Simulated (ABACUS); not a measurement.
# WN₂: 7 runs along one coordinate

System: WN₂ (R-3m, 3 atoms in the cell).
Method: Kohn-Sham DFT of a periodic cell, PBE, PseudoDojo NC SR 0.4.1 PBE standard, no spin polarisation (ABACUS 3.10.1).

The 7 runs differ only in the geometry, by an even scaling of the cell at fixed fractional positions. The structure derives from an entry of the Crystallography Open Database.

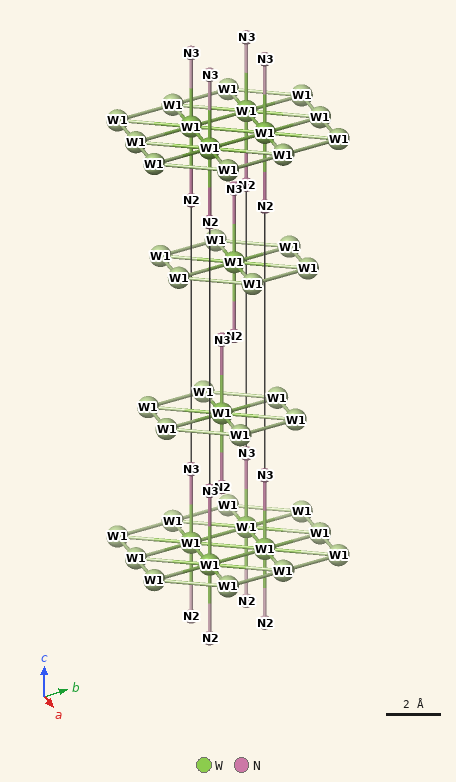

Figure 1. The structure of run 4 (ball-and-stick view of the cell 3 times as large as that of the calculation, set on its symmetry axes, seen slightly off an axis; neighbours outside the cell are drawn fainter; atoms are numbered from 1 in the order of the input).

## The input of run 4
```
INPUT_PARAMETERS
suffix              WN2
calculation         scf
basis_type          pw
pseudo_dir          ./
symmetry            1
dft_functional      pbe
ecutwfc             84
pseudo_rcut         10
nspin               1
nbands              16
ks_solver           dav
smearing_method     fd
smearing_sigma      0.00367493
scf_thr             1e-08
scf_nmax            100
mixing_type         broyden
mixing_beta         0.7
cal_force           1
cal_stress          1
kpar                4
```

## File STRU of run 4
```
ATOMIC_SPECIES
W 183.8400 W.upf
N 14.0070 N.upf

LATTICE_CONSTANT
1.8897261246

LATTICE_VECTORS
1.4450000000 0.8342711390 5.4666666667
-1.4450000000 0.8342711390 5.4666666667
0.0000000000 -1.6685422780 5.4666666667

ATOMIC_POSITIONS
Direct

W
0.0
1
0.0000000000 0.0000000000 0.0000000000 1 1 1

N
0.0
2
0.8230000000 0.8230000000 0.8230000000 1 1 1
0.1770000000 0.1770000000 0.1770000000 1 1 1
```

## File KPT of run 4
```
K_POINTS
0
Gamma
11 11 11 0 0 0
```

Command:
```bash
OMP_NUM_THREADS=1 mpirun -np 4 abacus > log
```

Lattice vectors (Å) and fractional positions of run 4:
```
   1.445000    0.834271    5.466667
  -1.445000    0.834271    5.466667
   0.000000   -1.668542    5.466667
W   0.000000  0.000000  0.000000
N   0.823000  0.823000  0.823000
N   0.177000  0.177000  0.177000
```

Run 2 differs from it as follows:
```diff
-1.4450000000 0.8342711390 5.4666666667
--1.4450000000 0.8342711390 5.4666666667
-0.0000000000 -1.6685422780 5.4666666667
+1.4254705790 0.8229958225 5.3927837359
+-1.4254705790 0.8229958225 5.3927837359
+0.0000000000 -1.6459916450 5.3927837359
```

## Results, with one run withheld

| run | volume per atom (Å³) | free energy per atom, from the lowest run given (meV) | pressure (GPa) |
| --- | --- | --- | --- |
| 1 | 12.390 | 0.00 | −11.29 |
| 2 | 12.653 | ? | ? |
| 3 | 12.917 | 45.85 | −16.44 |
| 4 | 13.180 | 74.71 | −18.63 |
| 5 | 13.444 | 106.99 | −20.58 |
| 6 | 13.708 | 142.30 | −22.32 |
| 7 | 13.971 | 180.29 | −23.85 |

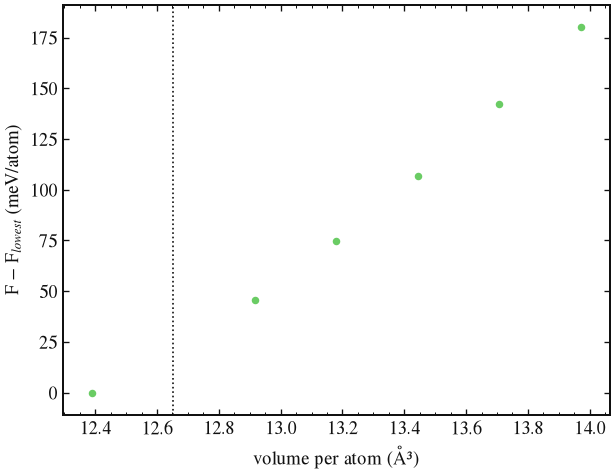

Figure 2. Free energy per atom of the runs given; the dotted line marks run 2.

Estimate the energy of run 2 from the others.

A cubic polynomial in V^(−2/3) (the Birch–Murnaghan form), fitted to the 6 runs given, misses them by at most 0.04 meV per atom. With x = V^(−2/3) − 0.17858 Å⁻², it reads F = 83.049 − 13309 x + 3.8705e+05 x² − 1.4467e+05 x³ (meV per atom). At run 2 it gives 20.78 meV per atom, and the run itself gives 20.80. The slope of the fit gives a pressure −dF/dV of −13.99 GPa there, and the run prints −13.99 GPa. The fit has no minimum inside this range.

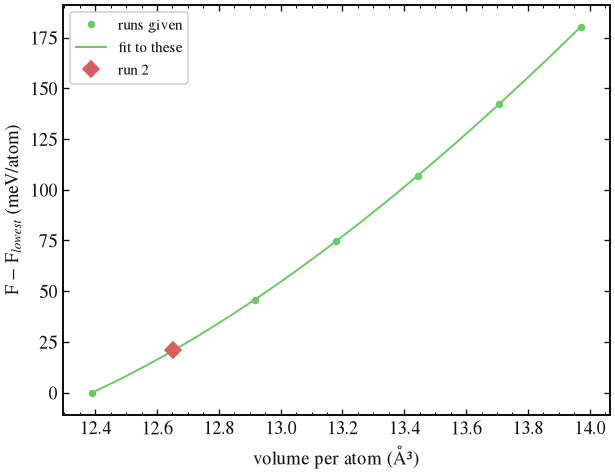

Figure 3. The fit and the withheld run.

## Some lines of the output (run 2)
```
[...]
 E_Fermi        0.9163717754         12.4678776323
 E_Fermi        0.9161311728         12.4646040659
 E_Fermi        0.9224574985         12.5506781426
 E_Fermi        0.9217463026         12.5410018264
 E_Fermi        0.9201186254         12.5188561416
 E_Fermi        0.9208347045         12.5285988977
 E_Fermi        0.9209335070         12.5299431739
 E_Fermi        0.9209572792         12.5302666117
 E_KS(sigma->0) -192.5958132051      -2620.4004705335
 E_Fermi        0.9209475748         12.5301345760
 final etot is -2620.4095441 eV
 EFERMI = 12.530134576 eV
 TOTAL-PRESSURE: -139.902678 KBAR
 !FINAL_ETOT_IS -2620.4095441308950285 eV
```

Notes: Spin–orbit coupling is left out, which matters for W.

Timing: 7 timed runs behind this (PBE equation of state; inputs of 3 atoms) needed 81 s to 2.1 min of wall time each (median 89 s), on 4 MPI ranks of AMD EPYC 7R43 (Zen 3). The hosts were shared, so the times are rough.
